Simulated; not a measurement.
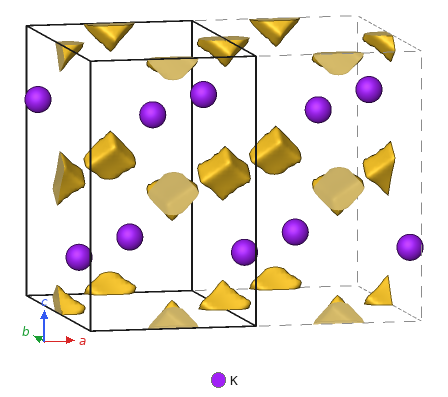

The yellow surface encloses the points that the centre of a probe sphere of radius 0.55 Å can occupy in K (Cmcm), computed on a grid of about 0.14 Å (2×1×1 cells shown, view slightly off an axis; pale faces close the region where the box cuts it).

Hard-sphere model; touching radii (half the shortest distance): K 2.36 Å.

Source of the atomic positions: the end point of a relaxation in a fixed cell with DFT PBE+D3(BJ), scalar-relativistic, plane waves, PAW.

```xyz
4
Lattice="4.8759 0.0000 0.0000 0.0000 8.0952 0.0000 0.0000 0.0000 7.8118" Properties=species:S:1:pos:R:3 pbc="T T T"
K     2.4380    5.4998    1.9529
K     2.4380    2.5954    5.8588
K     0.0000    1.4522    1.9529
K     0.0000    6.6430    5.8588
```

Question: Is the space open to the probe made of pockets or channels?

Answer: They are isolated pockets that do not connect across cells.

Question: What share of the cell can the probe's centre reach?

Answer: About 1.2 % of the volume (3.7 Å³ of 308.3 Å³).

Question: Give the largest included and the largest free sphere.

Answer: The largest sphere that fits anywhere has a diameter of 1.79 Å; the largest that can travel through the crystal, about 0.8 Å.

Question: How does the connectivity change as the probe shrinks?

Answer: Below a radius of about 0.40 Å the space forms a three-dimensional network. These are grid estimates, good to about 0.05 Å.

The PBE+D3(BJ) relaxation behind this (2 atoms in its input) needed 20 s (wall time) on one thread of Arm Neoverse V2. The command was `dft run input.yaml --threads 1 --pin off --max-ram 2560MiB --backend cpu --events-out ev --progress --plain --runs-dir out`. The host was shared, and the program was a development build.
